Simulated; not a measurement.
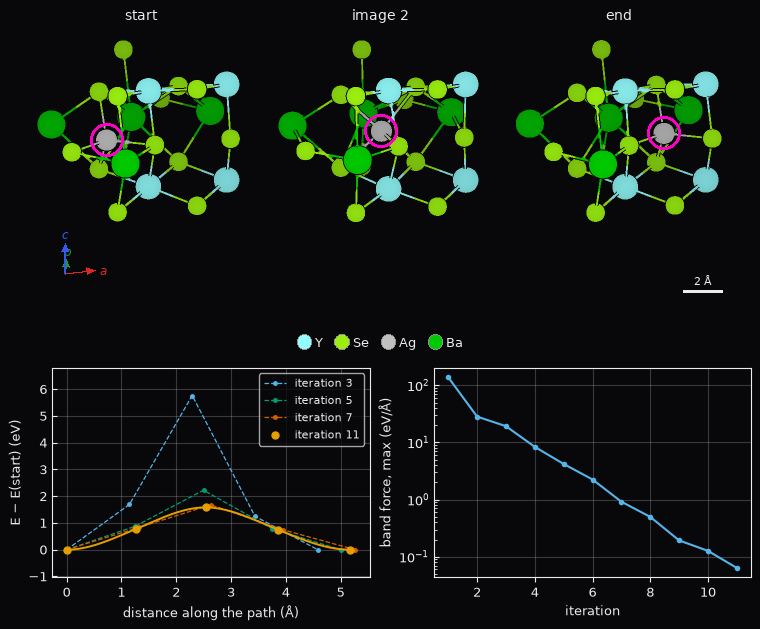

A nudged-elastic-band calculation for a defect cell of composition Ba$_{4}$Y$_{4}$Ag$_{3}$Se$_{12}$ with an Ag vacancy (23 atoms in the cell). Images are numbered from 0 (start) to 4 (end). The plot follows the band through its iterations. A ball-and-stick model of the atoms within 5.1 Å of the middle of the path, seen from a free direction. The moving atom is ringed, with any periodic copies. Bonds to atoms that aren't drawn are left out.

Computed with an electronic-structure code, DFT, PAW plane waves, PBE. Run with plane-wave cutoff 420 eV; k-point mesh 2 × 2 × 2; Fermi-Dirac smearing 0.1 eV; 3 movable images; climbing image; force threshold 0.1 eV/Å; iteration limit 40.

**Judge this run.**

The run is converged, with reservations. The band converged in 11 iterations. The largest component of the band force went from 140 to 0.064 eV/Å. The climbing image converged on the top of the path. Its curvatures weren't checked. The force threshold of 0.1 eV/Å is loose, so the barrier is approximate. The first iteration put the highest image at 33.32 eV. The barrier is about 1.58 eV in both directions, with image 2 at the top; the ends have the same energy.

Limits of the set-up: the cell has an odd number of electrons but was run without spin polarisation; the k-point mesh is coarse for a cell with partly filled bands; the periodic images lie only 7.3 Å apart, so the values are limited by the cell's size.

The run took 15 min on 4 threads of Arm Neoverse V2, on a shared host, peak memory 4.7 GiB.
